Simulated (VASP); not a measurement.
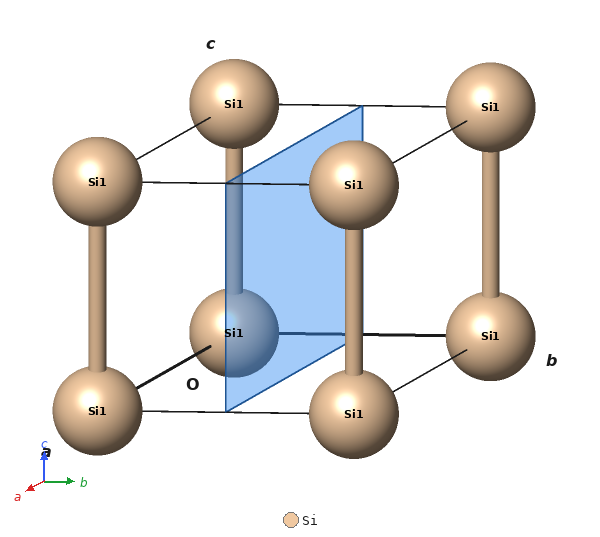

For Si, the end point of a relaxation with VASP Kohn-Sham DFT of a periodic cell, HSEsol, VASP PAW PBE potentials, recommended in VASP 6.6.1: the shaded plane is a symmetry element of the crystal. Symmetry computed with spglib at a tolerance of 0.002 Å; standard conventional cell.

a = 2.614 Å, b = 2.614 Å, c = 2.497 Å, α = 90.00°, β = 90.00°, γ = 120.00°.

```tsv
atom	x	y	z
Si1	0.0000	0.0000	0.0000
```

**Is it a mirror or a glide plane, and what is the operation?**

It is a glide plane with glide vector (1/2, 0, 0), parallel to (0 1 0), through (1/2, 1/2, 1/2): x, y, z → x−y+1, −y+1, z.

**Onto which atom does it carry each atom (up to whole multiples of a, b and c)?**

Si1 → Si1.

Time and hardware: the HSEsol cell relaxation behind this took 3.3 min on one MPI rank of Intel Xeon Platinum 8259CL (Skylake/Cascade Lake). Command: `mpirun -np 1 vasp_std > vasp.out`. The host was shared with other jobs, which can slow a run.
